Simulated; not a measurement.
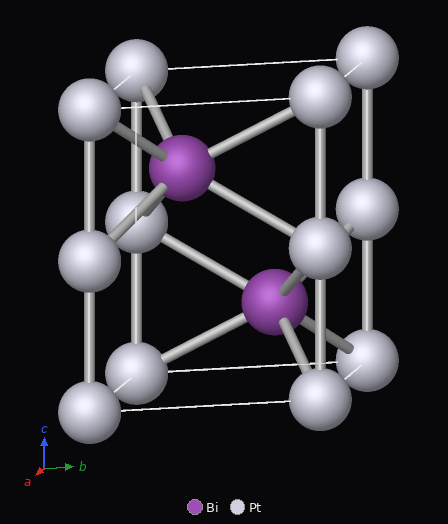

The figure gives a ball-and-stick picture of the atoms, viewed slightly off an axis. The frame is the conventional unit cell; atoms at its boundary are shown with their periodic copies.

BiPt, nickel arsenide (NiAs) type, space group P6_3/mmc (No. 194), a = 4.428 Å, b = 4.428 Å, c = 5.572 Å, α = 90.00°, β = 90.00°, γ = 120.00°. The initial geometry was a structure as deposited in the Crystallography Open Database. Earlier steps of the study may have refined or changed the cell and positions. An electronic-structure calculation with the program was run on it.

This one geometry was computed with an electronic-structure code (DFT, plane waves, PAW) at four levels of theory: PBE, PBE with spin-orbit coupling, LDA and r2SCAN.

### Which level gives the highest pressure at this volume, and what does that say about its equilibrium volume?

Highest: PBE (0.0 GPa) and PBE with spin-orbit coupling (0.1 GPa), which points to the largest equilibrium volume. Lowest, with the smallest volume: LDA (-7.5 GPa). Levels within 0.5 GPa of each other can't be told apart.

### How does the band gap change with the level of theory?

All levels give a metal.

### Collect the results in a table.

| level | cutoff (eV) | k-mesh of the run's cell | gap (eV) | pressure (GPa) |
| --- | --- | --- | --- | --- |
| PBE | 420 | 12×12×8 | metal | 0.0 |
| PBE with spin-orbit coupling | 420 | 12×12×8 | metal | 0.1 |
| LDA | 420 | 12×12×8 | metal | -7.5 |
| r2SCAN | 500 | 12×12×8 | metal | -3.1 |

Gaps are taken on the k-mesh, the band path or extra points of each run.

Wall times with 4 atoms in the input: LDA single point, 47 s; PBE single point, 50 s; r2SCAN single point, 80 s; PBE single point with spin-orbit coupling, 2.1 min. They ran on one thread of Intel Xeon 6975P-C (Granite Rapids). Launch command: `dft run input.yaml --threads 1 --pin off --max-ram 2560MiB --backend cpu --events-out ev --progress --plain --runs-dir out`. This isn't a like-for-like benchmark. The hosts were shared with other jobs. The program was a development build.
